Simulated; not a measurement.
# Nudged elastic band, with input and output: Cs9Cl8 (part 3 of 3)

The same run, continued: Cs9Cl8 (defect cell, 17 atoms in the cell); DFT PBE, scalar-relativistic, plane waves, PAW, spin-polarised; cutoff 420 eV, 2×2×2 k-mesh, Gaussian smearing of 0.02 eV, collinear spins. The structure derives from a Materials Project entry. It belongs to a series of runs on one base structure; here: climbing-image band for the jump of Cs by 0.82 A.

Geometry of the input (Å; fractional positions):
```
-8.4059  0.0000  0.0000
-4.2029  8.4059  0.0000
-4.2029  0.0000  -8.4059
Cs 0.0221  0.0002  0.0913
Cs 0.7395  0.4997  0.0000
Cs 0.0148  0.4808  0.5002
Cs 0.6110  0.0001  -0.0895
Cs 0.6682  -0.0009  0.5001
Cs 0.2393  0.5003  -0.0001
Cs 0.4957  0.5184  0.5000
Cs 0.3149  -0.0001  0.3016
Cl 0.5239  0.2447  0.2214
Cl 0.2543  0.6972  0.2622
Cl 0.4888  0.7554  0.7801
Cl -0.0480  0.3031  0.2619
Cl 0.2448  0.2444  0.7795
Cl 0.7687  0.7552  0.2206
Cl 0.0151  0.6976  0.7379
Cl 0.7132  0.3023  0.7379
Cs 0.1141  -0.0003  0.7013
```

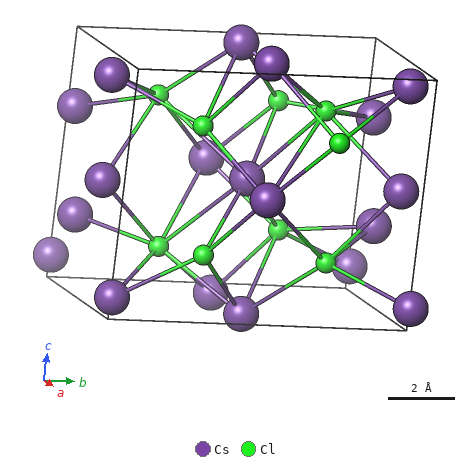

**Figure 1.** The starting structure (ball-and-stick view of the cell of the calculation, seen slightly off an axis). An atom can appear more than once, as a periodic image.

### Output, continued
```
  k-point 0 ↑: bands = ["-16.4657", "-16.2646", "-16.2251", "-16.0806", "-15.8430", "-15.7566", "-15.6909", "-15.6659", "-15.6646", "-9.0196", "-8.9836", "-8.9519", "-8.9272", "-8.9204", "-8.9092", "-8.8721", "-8.8503", "-4.4764", "-4.3031", "-3.4124", "-3.3829", "-3.2244", "-3.2121", "-3.1479", "-3.1066", "-2.9648", "-2.9523", "-2.9139", "-2.9088", "-2.9070", "-2.8769", "-2.7183", "-2.6386", "-2.6179", "-2.5876", "-2.5849", "-2.5582", "-2.5402", "-2.4775", "-2.4265", "-2.2965", "-2.2765", "-2.1741", "-1.6202", "2.1386", "2.1838", "2.3304", "2.3862", "2.4414", "2.4555", "2.6211", "2.6547", "2.7053", "2.7072", "2.7704", "2.8331", "2.8853", "2.9535", "2.9785", "3.0332", "3.0421", "3.0637", "3.1363", "3.1556", "3.1917", "3.1982", "3.2849", "3.3313", "8.2225", "8.4519", "8.8966", "9.0269", "9.1953", "9.1966", "9.3296", "9.3676", "9.7376", "9.9267", "10.1045", "10.3395", "10.3930", "10.5180", "10.5904", "10.7618", "10.8142", "10.8891"]
  k-point 1 ↑: bands = ["-16.4110", "-16.3190", "-16.2654", "-16.0538", "-15.8289", "-15.7246", "-15.7235", "-15.6936", "-15.6365", "-8.9888", "-8.9781", "-8.9752", "-8.9370", "-8.9358", "-8.9299", "-8.8524", "-8.8348", "-4.4895", "-4.3455", "-3.4917", "-3.3190", "-3.1864", "-3.1775", "-3.1740", "-3.0444", "-3.0110", "-2.9403", "-2.9040", "-2.8859", "-2.8216", "-2.8019", "-2.7303", "-2.6981", "-2.6611", "-2.6547", "-2.6112", "-2.5512", "-2.5291", "-2.5190", "-2.4779", "-2.2269", "-2.2234", "-2.1843", "-1.6488", "2.2651", "2.3166", "2.3803", "2.4413", "2.4546", "2.5474", "2.5697", "2.5797", "2.6298", "2.6500", "2.6901", "2.7166", "2.8337", "2.9463", "2.9531", "3.0584", "3.0627", "3.0705", "3.0742", "3.1699", "3.1814", "3.1980", "3.2825", "3.3128", "8.7221", "8.7997", "8.8659", "8.9002", "9.2224", "9.4615", "9.4999", "9.6973", "9.8796", "9.9501", "9.9681", "9.9850", "9.9967", "10.3144", "10.3840", "10.4140", "10.5517", "10.7166"]
  k-point 2 ↑: bands = ["-16.4645", "-16.2653", "-16.2258", "-16.0795", "-15.8430", "-15.7585", "-15.6923", "-15.6647", "-15.6635", "-9.0373", "-9.0012", "-8.9804", "-8.9465", "-8.9261", "-8.8683", "-8.8657", "-8.7982", "-4.4808", "-4.2945", "-3.4339", "-3.3984", "-3.3099", "-3.2772", "-3.1713", "-2.9818", "-2.9774", "-2.9702", "-2.9317", "-2.9275", "-2.9052", "-2.8868", "-2.6886", "-2.6205", "-2.6162", "-2.6133", "-2.5588", "-2.5540", "-2.5152", "-2.4279", "-2.4153", "-2.2939", "-2.2804", "-2.1753", "-1.6198", "2.3629", "2.3975", "2.4027", "2.4728", "2.6144", "2.6322", "2.6469", "2.6514", "2.6584", "2.6986", "2.7334", "2.7869", "2.8710", "2.8944", "2.8966", "2.9130", "2.9226", "2.9901", "3.0085", "3.0648", "3.0819", "3.0936", "3.2107", "3.2821", "8.7064", "8.9637", "9.1249", "9.1756", "9.1802", "9.6132", "9.6213", "9.6335", "9.6591", "9.7141", "9.7702", "9.8326", "9.8777", "10.0819", "10.0968", "10.4439", "10.6026", "10.6129"]
  k-point 7 ↓: bands = ["-16.4371", "-16.3744", "-16.1795", "-16.1322", "-15.8547", "-15.7176", "-15.7174", "-15.6740", "-15.6738", "-8.9993", "-8.9974", "-8.9594", "-8.9474", "-8.9317", "-8.9224", "-8.8563", "-8.8388", "-4.6976", "-3.8711", "-3.8365", "-3.3205", "-3.2825", "-3.2652", "-3.2390", "-3.0999", "-3.0949", "-3.0472", "-2.9070", "-2.8864", "-2.7979", "-2.7544", "-2.6855", "-2.6171", "-2.5988", "-2.5847", "-2.5618", "-2.5410", "-2.5309", "-2.5219", "-2.4814", "-2.3532", "-2.3447", "-2.1823", "-1.8826", "2.3925", "2.4245", "2.4434", "2.4719", "2.4968", "2.5470", "2.5969", "2.6093", "2.6352", "2.6973", "2.7135", "2.7998", "2.8076", "2.8791", "2.9015", "2.9684", "2.9807", "3.0115", "3.0593", "3.0649", "3.1031", "3.1469", "3.1840", "3.3003", "8.3155", "8.8326", "8.8560", "9.3707", "9.3948", "9.4866", "9.5428", "9.6095", "9.8371", "9.8895", "10.0428", "10.1006", "10.1199", "10.2336", "10.3197", "10.3490", "10.4918", "10.7046"]
this run last wrote the band of iteration 8 to [file]; this run last wrote the band within `neb.f_tol` of iteration 6 to [file]
--- NEB band (7 images, 8 band iterations, 284 SCF iterations, 42 more in tests of the images' electronic states and relaxations of end points) ---
  forward barrier  = 0.221673 eV
  backward barrier = 0.221673 eV
  lagrangian_above_aufbau_ev (what the smearing adds, to first order; not taken off the barriers): saddle image -0.000673 eV, end points -0.000001 and -0.000001 eV
  climbing image's point = of an order that was not read
  energies are F+E_penalty+E_count in eV, relative to image 0
  image     s (Å)  Δ vs image 0  max|band force component| (eV/Å)     M (μB)  M_abs (μB)
      0    0.0000      0.000000                                 —    -0.5003      0.5395
      1    0.5932      0.046753                          1.757e-2    -0.5001      0.5416
      2    1.1863      0.164761                          2.386e-2    -0.7485      0.7714
  *   3    1.7792      0.221673                          1.783e-2    -0.5745      0.5966
      4    2.3721      0.164761                          2.386e-2    -0.7485      0.7714
      5    2.9652      0.046754                          1.757e-2    -0.5001      0.5416
      6    3.5584     -0.000000                                 —    -0.5003      0.5395
  climbing-image geometry (image 3):
  cell:  # Å, volume = 593.9448 Å³
    - [-8.4058578263, 0.0, 0.0]
    - [-4.2029289131, 8.4058578263, 0.0]
    - [-4.2029289131, 0.0, -8.4058578263]
  atoms:
    - { symbol: Cs, position: [-0.04540770634704157, 7.091339437734362e-5, 0.13758447295185658] }
    - { symbol: Cs, position: [0.750809978985677, 0.49237144092843477, -0.00039777474694797666] }
    - { symbol: Cs, position: [0.00041222705647236957, 0.4923714046606563, 0.5003977837146603] }
    - { symbol: Cs, position: [0.5003013663342706, -0.00023735221457512484, -0.042241887939908504] }
    - { symbol: Cs, position: [0.7080593980592782, -0.00023733048292215868, 0.5422418228541244] }
    - { symbol: Cs, position: [0.24333522485569972, 0.5073736118762497, -0.0004107474409555267] }
    - { symbol: Cs, position: [0.4929244991336721, 0.5073735901360368, 0.500410732556175] }
    - { symbol: Cs, position: [0.3421766425632908, 7.096056674791087e-5, 0.3624155310103171] }
    - { symbol: Cl, position: [0.5031918551441319, 0.27212659076978335, 0.25111544453767226] }
    - { symbol: Cl, position: [0.2764561142553819, 0.7279159512926844, 0.24887462181919273] }
    - { symbol: Cl, position: [0.5073918135406749, 0.7358855778681443, 0.7500000051774682] }
    - { symbol: Cl, position: [0.004307295515258672, 0.2721266965003708, 0.2488845359051376] }
    - { symbol: Cl, position: [0.243430724127081, 0.26362148704482263, 0.7500000310367161] }
    - { symbol: Cl, position: [0.7753306923994637, 0.727916038940525, 0.25112543677007204] }
    - { symbol: Cl, position: [-0.026920403569442197, 0.7217032971235797, 0.749999962629143] }
    - { symbol: Cl, position: [0.6950553180863759, 0.27779761197469777, 0.7499999990232786] }
    - { symbol: Cs, position: [0.08760573230975471, -0.0002980747796137696, 0.7500000301419987] }
```

### The last band as extended XYZ (Å, eV, eV/Å)
```
17
Lattice="-8.4059 0.0000 0.0000 -4.2029 8.4059 0.0000 -4.2029 0.0000 -8.4059" Properties=species:S:1:pos:R:3:forces:R:3 image=0 energy=-59700.47217
Cs   -0.5701    0.0018   -0.7672   -0.0009   0.0006  -0.0017
Cs   -8.3164    4.2001    0.0000    0.0004   0.0009  -0.0006
Cs   -4.2468    4.0413   -4.2042    0.0006   0.0002  -0.0002
Cs   -4.7599    0.0010    0.7526   -0.0065  -0.0002   0.0010
Cs   -7.7151   -0.0079   -4.2040   -0.0083   0.0009  -0.0127
Cs   -4.1138    4.2058    0.0010   -0.0004  -0.0015  -0.0003
Cs   -8.4470    4.3572   -4.2029    0.0022   0.0006  -0.0018
Cs   -3.9138   -0.0010   -2.5350    0.0099   0.0010   0.0023
Cl   -6.3629    2.0572   -1.8614   -0.0009   0.0000   0.0015
Cl   -6.1697    5.8604   -2.2041    0.0025   0.0003   0.0005
Cl  -10.5623    6.3495   -6.5577   -0.0003  -0.0045   0.0020
Cl   -1.9708    2.5479   -2.2013    0.0019  -0.0033   0.0008
Cl   -6.3607    2.0544   -6.5520    0.0002   0.0041   0.0018
Cl  -10.5630    6.3482   -1.8546   -0.0020   0.0004   0.0011
Cl   -6.1605    5.8637   -6.2027   -0.0004  -0.0041  -0.0002
Cl  -10.3666    2.5409   -6.2029    0.0004   0.0046  -0.0016
Cs   -3.9058   -0.0026   -5.8951    0.0019   0.0000   0.0083
17
Lattice="-8.4059 0.0000 0.0000 -4.2029 8.4059 0.0000 -4.2029 0.0000 -8.4059" Properties=species:S:1:pos:R:3:forces:R:3 image=1 energy=-59700.42541
Cs   -0.5171    0.0007   -0.9538   -0.0415  -0.0010   0.0131
Cs   -8.3399    4.1537    0.0379    0.0110   0.0045  -0.0077
Cs   -4.1785    4.1200   -4.1803   -0.0072  -0.0080  -0.0066
Cs   -4.6092   -0.0019    0.5768   -0.0958  -0.0007   0.0250
Cs   -7.8301   -0.0015   -4.3514    0.0675  -0.0001   0.0262
Cs   -4.1373    4.2498    0.0380    0.0108  -0.0036  -0.0078
Cs   -8.3814    4.2836   -4.1804   -0.0065   0.0091  -0.0065
Cs   -3.9916    0.0008   -2.7619    0.0592  -0.0013   0.0313
Cl   -6.3889    2.0880   -1.9648    0.0084  -0.0244   0.0121
Cl   -6.2669    5.8717   -2.1332    0.0237  -0.0397  -0.0171
Cl  -10.5633    6.2515   -6.4823   -0.0073   0.0105  -0.0385
Cl   -2.0639    2.5346   -2.1332    0.0240   0.0402  -0.0170
Cl   -6.3596    2.1501   -6.4833   -0.0080  -0.0097  -0.0390
Cl  -10.5915    6.3178   -1.9636    0.0087   0.0245   0.0122
Cl   -6.0702    5.9664   -6.1712   -0.0308  -0.0067  -0.0005
Cl  -10.2734    2.4350   -6.1707   -0.0297   0.0082  -0.0003
Cs   -3.9424   -0.0023   -6.0967    0.0135  -0.0017   0.0210
17
Lattice="-8.4059 0.0000 0.0000 -4.2029 8.4059 0.0000 -4.2029 0.0000 -8.4059" Properties=species:S:1:pos:R:3:forces:R:3 image=2 energy=-59700.30741
Cs   -0.3638    0.0009   -1.0600   -0.0512  -0.0003   0.0118
Cs   -8.3639    4.1457    0.0243    0.0093  -0.0009  -0.0054
Cs   -4.1735    4.1364   -4.1889   -0.0023  -0.0054  -0.0021
Cs   -4.3211   -0.0022    0.4724   -0.0894  -0.0002   0.0269
Cs   -8.0280   -0.0021   -4.4519    0.0842   0.0003   0.0245
Cs   -4.1613    4.2579    0.0245    0.0090   0.0012  -0.0055
Cs   -8.3764    4.2675   -4.1890   -0.0024   0.0056  -0.0022
Cs   -4.1838    0.0008   -2.9205    0.0694  -0.0002   0.0165
Cl   -6.4139    2.1778   -2.0494   -0.0023  -0.0291   0.0014
Cl   -6.3471    5.9877   -2.1114    0.0136  -0.0474  -0.0104
Cl  -10.5400    6.1968   -6.3899   -0.0067   0.0009  -0.0376
Cl   -2.1440    2.4191   -2.1115    0.0137   0.0474  -0.0106
Cl   -6.3362    2.2046   -6.3905   -0.0069  -0.0007  -0.0378
Cl  -10.6168    6.2285   -2.0487   -0.0022   0.0291   0.0018
Cl   -6.0016    6.0395   -6.2255   -0.0238   0.0009   0.0084
Cl  -10.2049    2.3618   -6.2251   -0.0232  -0.0004   0.0084
Cs   -3.9290   -0.0028   -6.2156    0.0111  -0.0006   0.0119
17
Lattice="-8.4059 0.0000 0.0000 -4.2029 8.4059 0.0000 -4.2029 0.0000 -8.4059" Properties=species:S:1:pos:R:3:forces:R:3 image=3 energy=-59700.25050
Cs   -0.1969    0.0006   -1.1565   -0.0150  -0.0004  -0.0040
Cs   -8.3789    4.1388    0.0033    0.0021  -0.0008   0.0004
Cs   -4.1760    4.1388   -4.2063    0.0021  -0.0008  -0.0004
Cs   -4.0269   -0.0020    0.3551    0.0037   0.0000   0.0022
Cs   -8.2299   -0.0020   -4.5580    0.0037   0.0000  -0.0022
Cs   -4.1762    4.2649    0.0035    0.0021   0.0011   0.0003
Cs   -8.3791    4.2649   -4.2064    0.0021   0.0011  -0.0003
Cs   -4.3998    0.0006   -3.0464   -0.0150  -0.0004   0.0040
Cl   -6.4289    2.2875   -2.1108    0.0026   0.0007   0.0017
Cl   -6.4292    6.1188   -2.0920    0.0027  -0.0006  -0.0018
Cl  -10.5101    6.1857   -6.3044    0.0020  -0.0017   0.0000
Cl   -2.2260    2.2875   -2.0921    0.0026   0.0007  -0.0017
Cl   -6.3064    2.2160   -6.3044    0.0017   0.0020   0.0000
Cl  -10.6322    6.1188   -2.1109    0.0027  -0.0006   0.0018
Cl   -5.9592    6.0665   -6.3044   -0.0092   0.0042   0.0000
Cl  -10.1623    2.3351   -6.3044   -0.0087  -0.0035   0.0000
Cs   -3.8873   -0.0025   -6.3044    0.0178  -0.0008   0.0000
17
Lattice="-8.4059 0.0000 0.0000 -4.2029 8.4059 0.0000 -4.2029 0.0000 -8.4059" Properties=species:S:1:pos:R:3:forces:R:3 image=4 energy=-59700.30741
Cs    0.0191    0.0008   -1.2824    0.0694  -0.0002  -0.0165
Cs   -8.3764    4.1364   -0.0140   -0.0023  -0.0054   0.0021
Cs   -4.1610    4.1457   -4.2272    0.0093  -0.0009   0.0054
Cs   -3.8251   -0.0021    0.2490    0.0842   0.0003  -0.0245
Cs   -8.5241   -0.0022   -4.6753   -0.0894  -0.0002  -0.0269
Cs   -4.1734    4.2675   -0.0139   -0.0024   0.0056   0.0022
Cs   -8.3642    4.2579   -4.2274    0.0090   0.0012   0.0055
Cs   -4.5667    0.0009   -3.1429   -0.0512  -0.0003  -0.0119
Cl   -6.3469    2.4191   -2.0915    0.0137   0.0474   0.0106
Cl   -6.4139    6.2285   -2.1543   -0.0022   0.0291  -0.0018
Cl  -10.5400    6.1968   -6.2188   -0.0067   0.0009   0.0376
Cl   -2.2110    2.1778   -2.1535   -0.0023  -0.0291  -0.0014
Cl   -6.3362    2.2046   -6.2183   -0.0069  -0.0007   0.0378
Cl  -10.5500    5.9877   -2.0915    0.0136  -0.0474   0.0104
Cl   -6.0016    6.0395   -6.3833   -0.0238   0.0009  -0.0084
Cl  -10.2049    2.3618   -6.3837   -0.0232  -0.0004  -0.0084
Cs   -3.9290   -0.0028   -6.3932    0.0111  -0.0006  -0.0119
17
Lattice="-8.4059 0.0000 0.0000 -4.2029 8.4059 0.0000 -4.2029 0.0000 -8.4059" Properties=species:S:1:pos:R:3:forces:R:3 image=5 energy=-59700.42541
Cs    0.2114    0.0008   -1.4410    0.0592  -0.0013  -0.0313
Cs   -8.3814    4.1200   -0.0226   -0.0072  -0.0080   0.0066
Cs   -4.1369    4.1537   -4.2408    0.0110   0.0045   0.0077
Cs   -3.6272   -0.0015    0.1485    0.0675  -0.0001  -0.0262
Cs   -8.8122   -0.0019   -4.7797   -0.0958  -0.0007  -0.0250
Cs   -4.1785    4.2836   -0.0226   -0.0065   0.0091   0.0065
Cs   -8.3403    4.2498   -4.2409    0.0108  -0.0036   0.0078
Cs   -4.7201    0.0007   -3.2492   -0.0415  -0.0010  -0.0131
Cl   -6.2669    2.5346   -2.0697    0.0240   0.0402   0.0170
Cl   -6.3885    6.3178   -2.2393    0.0087   0.0245  -0.0122
Cl  -10.5633    6.2515   -6.1265   -0.0073   0.0105   0.0385
Cl   -2.1859    2.0880   -2.2381    0.0084  -0.0244  -0.0121
Cl   -6.3596    2.1501   -6.1255   -0.0080  -0.0097   0.0390
Cl  -10.4698    5.8717   -2.0698    0.0237  -0.0397   0.0171
Cl   -6.0702    5.9664   -6.4376   -0.0308  -0.0067   0.0005
Cl  -10.2734    2.4350   -6.4381   -0.0297   0.0082   0.0003
Cs   -3.9424   -0.0023   -6.5121    0.0135  -0.0017  -0.0210
17
Lattice="-8.4059 0.0000 0.0000 -4.2029 8.4059 0.0000 -4.2029 0.0000 -8.4059" Properties=species:S:1:pos:R:3:forces:R:3 image=6 energy=-59700.47217
Cs    0.2891   -0.0010   -1.6679    0.0098   0.0010  -0.0023
Cs   -8.4497    4.0413    0.0013    0.0006   0.0002   0.0002
Cs   -4.1135    4.2001   -4.2029    0.0004   0.0009   0.0006
Cs   -3.5121   -0.0079    0.0010   -0.0083   0.0009   0.0127
Cs   -8.9629    0.0010   -4.9555   -0.0065  -0.0002  -0.0010
Cs   -4.2441    4.3572    0.0000    0.0022   0.0006   0.0018
Cs   -8.3168    4.2058   -4.2039   -0.0004  -0.0015   0.0003
Cs   -4.7730    0.0018   -3.4358   -0.0009   0.0006   0.0017
Cl   -6.1737    2.5479   -2.0017    0.0019  -0.0033  -0.0008
Cl   -6.3601    6.3482   -2.3483   -0.0020   0.0004  -0.0011
Cl  -10.5623    6.3495   -6.0511   -0.0003  -0.0045  -0.0020
Cl   -2.1600    2.0572   -2.3416   -0.0009   0.0000  -0.0015
Cl   -6.3607    2.0544   -6.0568    0.0002   0.0041  -0.0018
Cl  -10.3726    5.8604   -1.9988    0.0025   0.0003  -0.0005
Cl   -6.1605    5.8637   -6.4060   -0.0004  -0.0041   0.0002
Cl  -10.3666    2.5409   -6.4059    0.0004   0.0046   0.0016
Cs   -3.9058   -0.0026   -6.7137    0.0019   0.0000  -0.0083
```

### Summary

| quantity | value |
| --- | --- |
| outcome | converged |
| highest image above the start | 0.222 eV |
| highest image above the end | 0.222 eV |
| electrons treated | 137 |
| wall time | 7.6 min (CPU time 26 min) |
| peak memory | 3.9 GiB |

The order of the saddle point was not checked.

Hardware: 4 threads of Intel Xeon Platinum 8488C (Sapphire Rapids). The host was shared with other jobs. The program was a development build.
